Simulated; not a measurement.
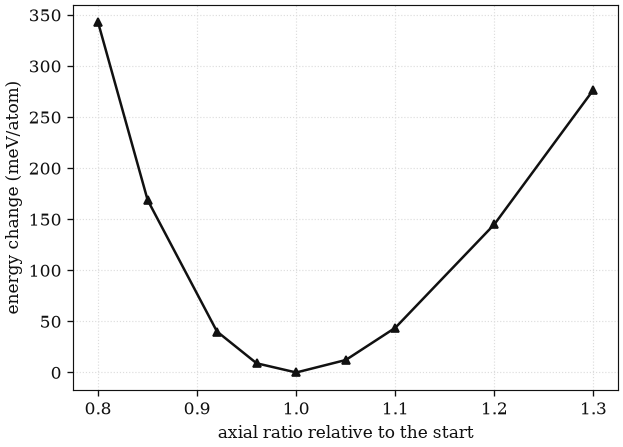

Calculation: deformation of a crystal at fixed volume, lengths along the axis scaled against those across it, fractional coordinates fixed, by plane-wave density functional theory with PAW datasets, free energies less that of the undisturbed cell; scalar-relativistic. Level: r2SCAN, no spin polarisation.

wave cutoff 520 eV; k mesh 6×6×4; occupations Gaussian; smearing width 0.05 eV; k shift (0, 0, 0) (mesh steps); start as given; path axial; axis direction (0, 0, 1) (Cartesian unit vector).

Starting cell:
```xyz
4
Lattice="4.6333 0.0000 0.0000 -2.3166 4.0125 0.0000 0.0000 0.0000 7.6024" Properties=species:S:1:pos:R:3 pbc="T T T"
Cd    0.0000    2.6750    0.0028
Cd    2.3166    1.3375    3.8040
Te    0.0000    2.6750    2.8481
Te    2.3166    1.3375    6.6494
```

Caption: Energy change against relative axial ratio for CdTe, space group P6_3mc (No. 186).

The energy change is 343 meV/atom at relative axial ratio 0.80 and 277 meV/atom at 1.30; the lowest computed point is at relative axial ratio 1.00 (0 meV/atom), in a single well.

Keep in mind: reference crystal is not relaxed; the atomic fractions, and in a volume scan the shape, are frozen while scaling, which makes layered, chain and framework solids too stiff.

Timing: 9 of the runs behind this (r2SCAN single point; inputs of 4 atoms) took 44 to 57 s of wall time each (median 46 s), on one thread of AMD EPYC (Zen 3). Launch command: `dft run input.yaml --threads 1 --pin off --max-ram 2560MiB --backend cpu --events-out ev --progress --plain --runs-dir out`. The hosts were shared with other jobs. The program was a development build.
